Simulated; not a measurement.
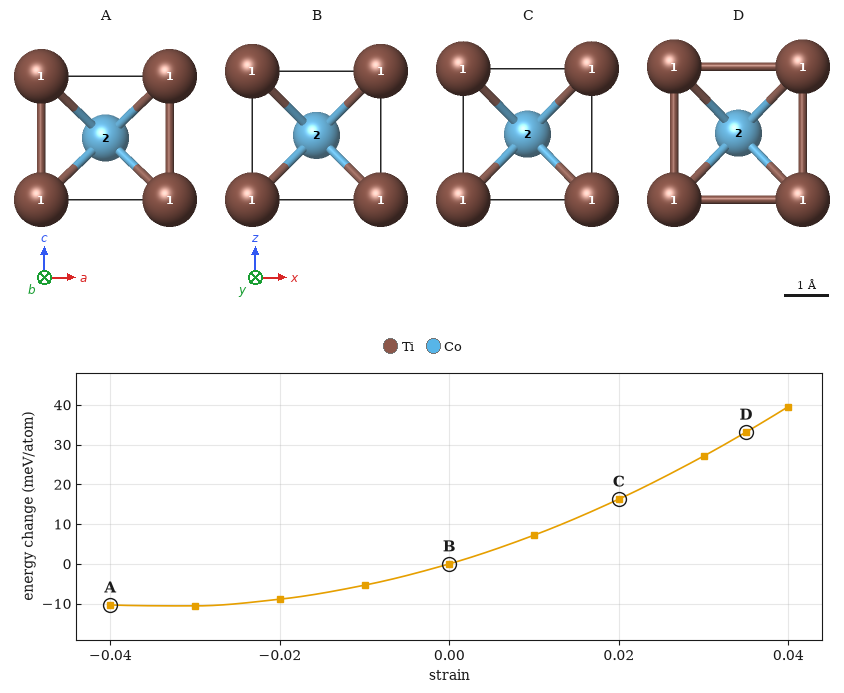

A crystal of TiCo (Pm-3m): the cell is strained along z alone, with the atoms kept at their fractional coordinates. x, y and z are the Cartesian axes of the input. The lettered frames are marked on the plot. A ball-and-stick model of the cell of the calculation, seen along the b axis.

All numbers below come from an electronic-structure code, DFT PBEsol, scalar-relativistic, plane waves, PAW. Settings: plane-wave cutoff 420 eV; k-point mesh 16 × 16 × 16; occupations gaussian; smearing width 0.15 eV; collinear spin. Energies (free energies at the smearing named) are counted from the cell as listed in its source, which wasn't relaxed.

Read off the main features of the energy profile.

Answer. Of the computed points the lowest is at the strain −0.03, −10.6 meV/atom. The unrelaxed reference is under a pressure of −7.6 GPa, which tilts the curve. The distortion takes the space group from Pm-3m to P4/mmm. At the strain −0.04 the cell of the drawing goes c 2.986 → 2.867 Å.

Run times: 10 of the runs behind this (PBEsol single point; inputs of 2 atoms) took 9 to 24 s of wall time each (median 21 s), on one thread of Intel Xeon 6975P-C (Granite Rapids). The hosts were shared, so the times are rough. The program was a development build.
